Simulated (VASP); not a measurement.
**Zn2In2O5: efg calculation (part 2 of 3)**

Continued. System: Zn2In2O5 (18 atoms in the cell). Method: Kohn-Sham DFT of a periodic cell, PBE, VASP PAW PBE potentials, recommended, no spin polarisation (VASP 6.6.1); cutoff 520 eV, 7×7×1 k-mesh, fermi-dirac of 0.02 eV. The structure derives from a Materials Project entry.

Geometry of the input (Å; fractional positions):
```
3.4807  0.0000  0.0000
-1.7403  3.0144  0.0000
0.0000  0.0000  23.1975
Zn 0.6667  0.3333  0.0569
Zn 0.3333  0.6667  0.5569
Zn 0.3333  0.6667  0.3179
Zn 0.6667  0.3333  0.8179
In 0.0000  0.0000  0.1871
In 0.0000  0.0000  0.6871
In 0.6667  0.3333  0.4389
In 0.3333  0.6667  0.9389
O  0.3333  0.6667  0.0347
O  0.6667  0.3333  0.5347
O  0.6667  0.3333  0.1432
O  0.3333  0.6667  0.6432
O  0.3333  0.6667  0.2327
O  0.6667  0.3333  0.7327
O  0.6667  0.3333  0.3438
O  0.3333  0.6667  0.8438
O  0.3333  0.6667  0.4429
O  0.6667  0.3333  0.9429
```

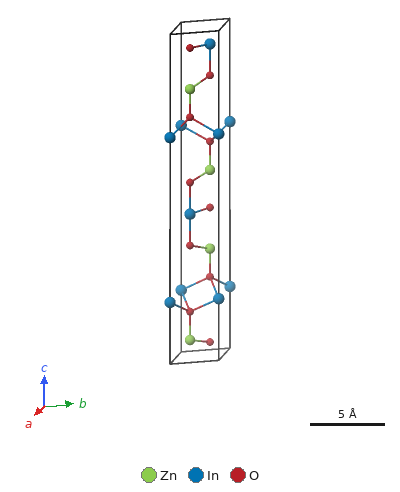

The structure as given in the input (ball-and-stick view of the cell of the calculation, seen slightly off an axis). An atom can appear more than once, as a periodic image.

Parts of OUTCAR, continued
```
 k-point     1 :       0.0000    0.0000    0.0000
  band No.  band energies     occupation
      1     -15.7041      2.00000
      2     -15.7041      2.00000
      3     -14.2375      2.00000
      4     -14.2310      2.00000
      5     -13.8348      2.00000
      6     -13.7898      2.00000
      7     -13.5624      2.00000
      8     -13.5000      2.00000
      9     -13.1599      2.00000
     10     -13.1355      2.00000
     11     -10.3951      2.00000
     12     -10.3951      2.00000
     13     -10.3951      2.00000
     14     -10.3951      2.00000
     15      -9.6146      2.00000
     16      -9.6146      2.00000
     17      -9.6146      2.00000
     18      -9.6146      2.00000
     19      -9.5733      2.00000
     20      -9.5733      2.00000
     21      -9.5733      2.00000
     22      -9.5733      2.00000
     23      -9.5275      2.00000
     24      -9.5258      2.00000
     25      -9.3487      2.00000
     26      -9.3487      2.00000
     27      -9.3487      2.00000
     28      -9.3487      2.00000
     29      -8.9519      2.00000
     30      -8.9506      2.00000
     31      -2.2035      2.00000
     32      -2.0738      2.00000
     33      -1.9284      2.00000
     34      -1.9284      2.00000
     35      -1.9282      2.00000
     36      -1.9282      2.00000
     37      -1.8887      2.00000
     38      -1.7217      2.00000
     39      -1.7217      2.00000
     40      -1.7216      2.00000
     41      -1.7216      2.00000
     42      -1.4726      2.00000
     43      -1.3510      2.00000
     44      -1.2346      2.00000
     45      -1.2346      2.00000
     46      -1.2346      2.00000
     47      -1.2346      2.00000
     48      -0.9512      2.00000
     49      -0.9512      2.00000
     50      -0.9510      2.00000
     51      -0.9510      2.00000
     52      -0.8343      2.00000
     53      -0.5567      2.00000
     54      -0.2455      2.00000
     55       0.3454      2.00000
     56       0.5409      2.00000
     57       0.9948      2.00000
     58       0.9948      2.00000
     59       0.9967      2.00000
     60       0.9967      2.00000
     61       1.1755      2.00000
     62       1.7058      2.00000
     63       1.8558      2.00000
     64       1.8558      2.00000
     65       1.8627      2.00000
     66       1.8627      2.00000
     67       1.8950      2.00000
     68       2.2406      2.00000
     69       2.2406      2.00000
     70       2.2455      2.00000
     71       2.2455      2.00000
     72       2.6601      2.00000
     73       2.6992      2.00000
     74       2.6992      2.00000
     75       2.7023      2.00000
     76       2.7023      2.00000
     77       2.9936      2.00000
     78       2.9936      2.00000
     79       2.9965      2.00000
     80       2.9965      2.00000
     81       3.5744      0.00000
     82       4.6221      0.00000
     83       4.6908      0.00000
     84       5.8061      0.00000
     85       6.4335      0.00000
     86       7.0850      0.00000
     87       7.4141      0.00000
     88       7.6022      0.00000
     89       8.5752      0.00000
     90       8.6306      0.00000
     91      12.4661      0.00000
     92      12.4716      0.00000

 k-point     2 :       0.1429    0.0000    0.0000
  band No.  band energies     occupation
      1     -15.6380      2.00000
      2     -15.6380      2.00000
      3     -14.1306      2.00000
      4     -14.1225      2.00000
      5     -13.7890      2.00000
      6     -13.7424      2.00000
      7     -13.5238      2.00000
      8     -13.4529      2.00000
      9     -13.2480      2.00000
     10     -13.2151      2.00000
     11     -10.3245      2.00000
     12     -10.3244      2.00000
     13     -10.3072      2.00000
     14     -10.3072      2.00000
     15      -9.6563      2.00000
     16      -9.6563      2.00000
     17      -9.6207      2.00000
     18      -9.6207      2.00000
     19      -9.5361      2.00000
     20      -9.5361      2.00000
     21      -9.5079      2.00000
     22      -9.5067      2.00000
     23      -9.4378      2.00000
     24      -9.4373      2.00000
     25      -9.3441      2.00000
     26      -9.3441      2.00000
     27      -9.3290      2.00000
     28      -9.3287      2.00000
     29      -8.9377      2.00000
     30      -8.9374      2.00000
     31      -2.1774      2.00000
     32      -2.0669      2.00000
     33      -1.9547      2.00000
     34      -1.9421      2.00000
     35      -1.8689      2.00000
     36      -1.8687      2.00000
     37      -1.8208      2.00000
     38      -1.7518      2.00000
     39      -1.7448      2.00000
     40      -1.6545      2.00000
     41      -1.6543      2.00000
     42      -1.5143      2.00000
     43      -1.3384      2.00000
     44      -1.3284      2.00000
     45      -1.2378      2.00000
     46      -1.2377      2.00000
     47      -1.1765      2.00000
     48      -1.1275      2.00000
     49      -1.0320      2.00000
     50      -0.9565      2.00000
     51      -0.9560      2.00000
     52      -0.8601      2.00000
     53      -0.5210      2.00000
     54      -0.4166      2.00000
     55       0.1023      2.00000
     56       0.2808      2.00000
     57       0.5281      2.00000
     58       0.6006      2.00000
     59       0.6817      2.00000
     60       0.6849      2.00000
     61       0.8900      2.00000
     62       0.9434      2.00000
     63       1.5774      2.00000
     64       1.5868      2.00000
     65       1.6761      2.00000
     66       1.7380      2.00000
     67       1.8398      2.00000
     68       2.0181      2.00000
     69       2.1528      2.00000
     70       2.2285      2.00000
     71       2.2375      2.00000
     72       2.2708      2.00000
     73       2.5119      2.00000
     74       2.5463      2.00000
     75       2.6033      2.00000
     76       2.6061      2.00000
     77       2.7240      2.00000
     78       2.7954      2.00000
     79       2.8618      2.00000
     80       2.8672      2.00000
     81       4.7693      0.00000
     82       5.2094      0.00000
     83       5.4479      0.00000
     84       6.1886      0.00000
     85       6.8974      0.00000
     86       7.5260      0.00000
     87       7.8272      0.00000
     88       8.1124      0.00000
     89       9.1608      0.00000
     90       9.2060      0.00000
     91      12.1219      0.00000
     92      12.2894      0.00000

 k-point     3 :       0.2857    0.0000    0.0000
  band No.  band energies     occupation
      1     -15.4978      2.00000
      2     -15.4978      2.00000
      3     -13.8877      2.00000
      4     -13.8761      2.00000
      5     -13.6864      2.00000
      6     -13.6387      2.00000
      7     -13.5039      2.00000
      8     -13.4428      2.00000
      9     -13.3111      2.00000
     10     -13.2861      2.00000
     11     -10.0990      2.00000
     12     -10.0990      2.00000
     13     -10.0709      2.00000
     14     -10.0709      2.00000
     15      -9.7473      2.00000
     16      -9.7473      2.00000
     17      -9.6342      2.00000
     18      -9.6342      2.00000
     19      -9.4930      2.00000
     20      -9.4928      2.00000
     21      -9.4927      2.00000
     22      -9.4927      2.00000
     23      -9.3971      2.00000
     24      -9.3968      2.00000
     25      -9.2892      2.00000
     26      -9.2892      2.00000
     27      -9.0058      2.00000
     28      -9.0012      2.00000
     29      -8.9443      2.00000
     30      -8.9400      2.00000
     31      -2.3268      2.00000
     32      -2.3020      2.00000
     33      -2.1212      2.00000
     34      -1.9819      2.00000
     35      -1.8813      2.00000
     36      -1.8656      2.00000
     37      -1.7373      2.00000
     38      -1.7366      2.00000
     39      -1.6791      2.00000
     40      -1.6282      2.00000
     41      -1.5851      2.00000
     42      -1.5012      2.00000
     43      -1.5005      2.00000
     44      -1.4559      2.00000
     45      -1.4176      2.00000
     46      -1.2649      2.00000
     47      -1.2286      2.00000
     48      -1.2283      2.00000
     49      -1.1073      2.00000
     50      -1.0879      2.00000
     51      -0.9551      2.00000
     52      -0.9535      2.00000
     53      -0.8038      2.00000
     54      -0.4856      2.00000
     55      -0.2734      2.00000
     56      -0.0863      2.00000
     57       0.0254      2.00000
     58       0.0307      2.00000
     59       0.0317      2.00000
     60       0.2082      2.00000
     61       0.2913      2.00000
     62       0.3963      2.00000
     63       1.0784      2.00000
     64       1.0786      2.00000
     65       1.0927      2.00000
     66       1.1419      2.00000
     67       1.2118      2.00000
     68       1.5438      2.00000
     69       1.9508      2.00000
     70       1.9635      2.00000
     71       1.9860      2.00000
     72       2.0912      2.00000
     73       2.2030      2.00000
     74       2.3237      2.00000
     75       2.3350      2.00000
     76       2.3931      2.00000
     77       2.6247      2.00000
     78       2.7307      2.00000
     79       2.7323      2.00000
     80       2.7527      2.00000
     81       6.4031      0.00000
     82       6.4649      0.00000
     83       6.8677      0.00000
     84       7.1131      0.00000
     85       7.8069      0.00000
     86       8.3227      0.00000
     87       8.5765      0.00000
     88       8.9885      0.00000
     89      10.0301      0.00000
     90      10.0523      0.00000
     91      11.0098      0.00000
     92      11.1085      0.00000

 k-point     4 :       0.4286    0.0000    0.0000
  band No.  band energies     occupation
      1     -15.3952      2.00000
      2     -15.3952      2.00000
      3     -13.7537      2.00000
      4     -13.7487      2.00000
      5     -13.5924      2.00000
      6     -13.5654      2.00000
      7     -13.4937      2.00000
      8     -13.4658      2.00000
      9     -13.2319      2.00000
     10     -13.2260      2.00000
     11      -9.9198      2.00000
     12      -9.9198      2.00000
     13      -9.8260      2.00000
     14      -9.8260      2.00000
     15      -9.6770      2.00000
     16      -9.6767      2.00000
     17      -9.6444      2.00000
     18      -9.6443      2.00000
     19      -9.5265      2.00000
     20      -9.5263      2.00000
     21      -9.4933      2.00000
     22      -9.4933      2.00000
     23      -9.3602      2.00000
     24      -9.3602      2.00000
     25      -9.2051      2.00000
     26      -9.2050      2.00000
     27      -9.0544      2.00000
     28      -9.0543      2.00000
     29      -8.7029      2.00000
     30      -8.7029      2.00000
     31      -3.1582      2.00000
     32      -3.1527      2.00000
     33      -2.1361      2.00000
     34      -2.0757      2.00000
     35      -1.8520      2.00000
     36      -1.7873      2.00000
     37      -1.6901      2.00000
     38      -1.6522      2.00000
     39      -1.6493      2.00000
     40      -1.6416      2.00000
     41      -1.5092      2.00000
     42      -1.4453      2.00000
     43      -1.3974      2.00000
     44      -1.3930      2.00000
     45      -1.3226      2.00000
     46      -1.2773      2.00000
     47      -1.2572      2.00000
     48      -1.1838      2.00000
     49      -1.1825      2.00000
     50      -1.1310      2.00000
     51      -0.9183      2.00000
     52      -0.9153      2.00000
     53      -0.8184      2.00000
     54      -0.7960      2.00000
     55      -0.7032      2.00000
     56      -0.5827      2.00000
     57      -0.4724      2.00000
     58      -0.4594      2.00000
     59      -0.4471      2.00000
     60      -0.3367      2.00000
     61       0.0158      2.00000
     62       0.5350      2.00000
     63       0.6757      2.00000
     64       0.7131      2.00000
     65       0.7325      2.00000
     66       0.8000      2.00000
     67       1.1764      2.00000
     68       1.6031      2.00000
     69       1.6520      2.00000
     70       1.6682      2.00000
     71       1.7018      2.00000
     72       1.8233      2.00000
     73       1.9870      2.00000
     74       2.0194      2.00000
     75       2.0404      2.00000
     76       2.3755      2.00000
     77       2.5883      2.00000
     78       2.6234      2.00000
     79       2.7241      2.00000
     80       2.7243      2.00000
     81       7.7569      0.00000
     82       7.8422      0.00000
     83       7.9465      0.00000
     84       8.0344      0.00000
     85       8.5739      0.00000
     86       8.6544      0.00000
     87       9.0699      0.00000
     88       9.1653      0.00000
     89       9.5799      0.00000
     90       9.6116      0.00000
     91      10.4631      0.00000
     92      10.6407      0.00000

 k-point     5 :       0.1429    0.1429    0.0000
  band No.  band energies     occupation
      1     -15.5352      2.00000
      2     -15.5352      2.00000
      3     -13.9522      2.00000
      4     -13.9411      2.00000
      5     -13.7149      2.00000
      6     -13.6662      2.00000
      7     -13.4984      2.00000
      8     -13.4217      2.00000
      9     -13.3280      2.00000
     10     -13.2888      2.00000
     11     -10.2236      2.00000
     12     -10.2236      2.00000
     13     -10.0962      2.00000
     14     -10.0962      2.00000
     15      -9.7176      2.00000
     16      -9.7176      2.00000
     17      -9.6355      2.00000
     18      -9.6355      2.00000
     19      -9.4824      2.00000
     20      -9.4824      2.00000
     21      -9.4698      2.00000
     22      -9.4692      2.00000
     23      -9.4185      2.00000
     24      -9.4183      2.00000
     25      -9.3122      2.00000
     26      -9.3122      2.00000
     27      -9.1244      2.00000
     28      -9.1228      2.00000
     29      -8.9297      2.00000
     30      -8.9286      2.00000
     31      -2.1589      2.00000
     32      -2.1337      2.00000
     33      -1.9498      2.00000
     34      -1.9245      2.00000
     35      -1.9165      2.00000
     36      -1.8214      2.00000
     37      -1.7634      2.00000
     38      -1.7336      2.00000
     39      -1.7080      2.00000
     40      -1.6950      2.00000
     41      -1.6717      2.00000
     42      -1.5331      2.00000
     43      -1.5034      2.00000
     44      -1.3634      2.00000
     45      -1.3379      2.00000
     46      -1.2635      2.00000
     47      -1.2476      2.00000
     48      -1.2141      2.00000
     49      -1.0323      2.00000
     50      -1.0154      2.00000
     51      -0.9800      2.00000
     52      -0.9636      2.00000
     53      -0.8230      2.00000
     54      -0.3625      2.00000
     55      -0.1795      2.00000
     56      -0.0073      2.00000
     57       0.0006      2.00000
     58       0.0539      2.00000
     59       0.2992      2.00000
     60       0.2998      2.00000
     61       0.4868      2.00000
     62       0.5109      2.00000
     63       0.9231      2.00000
     64       0.9640      2.00000
     65       1.3818      2.00000
     66       1.6201      2.00000
     67       1.6819      2.00000
     68       1.7564      2.00000
     69       1.7912      2.00000
     70       1.8587      2.00000
     71       2.1253      2.00000
     72       2.2160      2.00000
     73       2.2430      2.00000
     74       2.2546      2.00000
     75       2.4774      2.00000
     76       2.5036      2.00000
     77       2.5379      2.00000
     78       2.5384      2.00000
     79       2.7310      2.00000
     80       2.8079      2.00000
     81       6.0137      0.00000
     82       6.1506      0.00000
     83       6.5179      0.00000
     84       6.8805      0.00000
     85       7.6174      0.00000
     86       8.1880      0.00000
     87       8.4392      0.00000
     88       8.8495      0.00000
     89       9.9979      0.00000
     90      10.0349      0.00000
     91      11.3384      0.00000
     92      11.5327      0.00000

 k-point     6 :       0.2857    0.1429    0.0000
  band No.  band energies     occupation
      1     -15.4161      2.00000
      2     -15.4161      2.00000
      3     -13.7392      2.00000
      4     -13.7281      2.00000
      5     -13.6287      2.00000
      6     -13.5897      2.00000
      7     -13.5370      2.00000
      8     -13.5051      2.00000
      9     -13.2506      2.00000
     10     -13.2464      2.00000
     11     -10.0356      2.00000
     12     -10.0356      2.00000
     13      -9.7981      2.00000
     14      -9.7981      2.00000
     15      -9.7638      2.00000
     16      -9.7638      2.00000
     17      -9.6560      2.00000
     18      -9.6560      2.00000
     19      -9.4807      2.00000
     20      -9.4806      2.00000
     21      -9.4351      2.00000
     22      -9.4351      2.00000
     23      -9.3892      2.00000
     24      -9.3892      2.00000
     25      -9.2262      2.00000
     26      -9.2262      2.00000
     27      -8.9506      2.00000
     28      -8.9501      2.00000
     29      -8.8411      2.00000
     30      -8.8407      2.00000
     31      -2.7631      2.00000
     32      -2.7569      2.00000
     33      -2.1191      2.00000
     34      -2.0372      2.00000
     35      -1.7911      2.00000
     36      -1.7694      2.00000
     37      -1.6934      2.00000
     38      -1.6900      2.00000
     39      -1.6187      2.00000
     40      -1.5806      2.00000
     41      -1.5295      2.00000
     42      -1.5232      2.00000
     43      -1.4890      2.00000
     44      -1.4283      2.00000
     45      -1.3958      2.00000
     46      -1.3065      2.00000
     47      -1.2470      2.00000
     48      -1.2151      2.00000
     49      -1.1778      2.00000
     50      -1.1574      2.00000
     51      -1.0144      2.00000
     52      -0.9857      2.00000
     53      -0.7755      2.00000
     54      -0.7579      2.00000
     55      -0.6904      2.00000
     56      -0.6618      2.00000
     57      -0.4147      2.00000
     58      -0.2779      2.00000
     59      -0.1447      2.00000
     60       0.0247      2.00000
     61       0.0659      2.00000
     62       0.1768      2.00000
     63       0.4575      2.00000
     64       0.8035      2.00000
     65       0.9892      2.00000
     66       1.0600      2.00000
     67       1.1996      2.00000
     68       1.3398      2.00000
```

The VASP run behind this (18 atoms in its input) needed 14 min on one MPI rank of Intel Xeon Platinum 8259CL (Skylake/Cascade Lake). Launch command: `mpirun -np 1 vasp_std > vasp.out`. The host was shared with other jobs.
